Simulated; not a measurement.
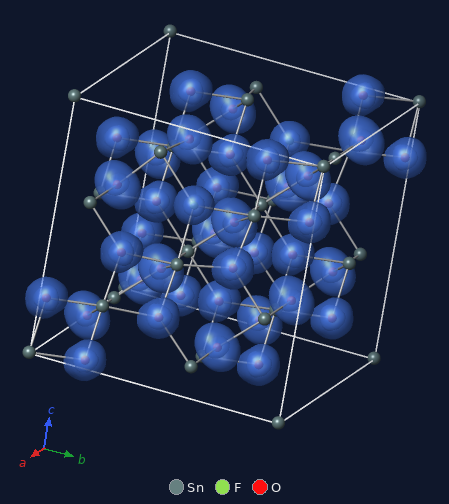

Figure. Sn16O31F (cell charge +1, with a compensating background) (cell with a defect). Isosurface of the ELF at 0.75 (blue), seen slightly off an axis. Only the valence region is drawn (cores and ρ < 0.01 e/Å³ removed). Sticks mark near contacts.

Theory: DFT PBE, scalar-relativistic, plane waves, PAW.

Core electrons are frozen (PAW), and the valence fields are smoothed inside the atomic spheres.

Where are the electrons localised?

The surface consists of one region wrapped around F (its valence shell) and 31 regions wrapped around O (the valence shell of each), counted in one cell of 48 atoms. Regions shared between cells count once. Profiles from the grid: Sn–O (2.02 Å): the ELF peaks at about 0.80 in the valence shell of O, 0.6 Å from its nucleus, and is about 0.25 at the midpoint: no localised pair shows between them. Sn–F (2.23 Å): the ELF peaks at about 0.80 in the valence shell of F, 0.6 Å from its nucleus, and drops to about 0.15 between the two atoms (no shared electron pair shows on this line).

Cost: a run of the PBE relaxation behind this (48 atoms in its input) needed 2.6 min (wall time) on 4 threads of Arm Neoverse N1, with a peak memory of 2.4 GiB. Command: `dft run input.yaml --threads 4 --pin off --max-ram 6144MiB --backend cpu --events-out ev --progress --plain --runs-dir out`. The host was shared with other jobs. The program was a development build.
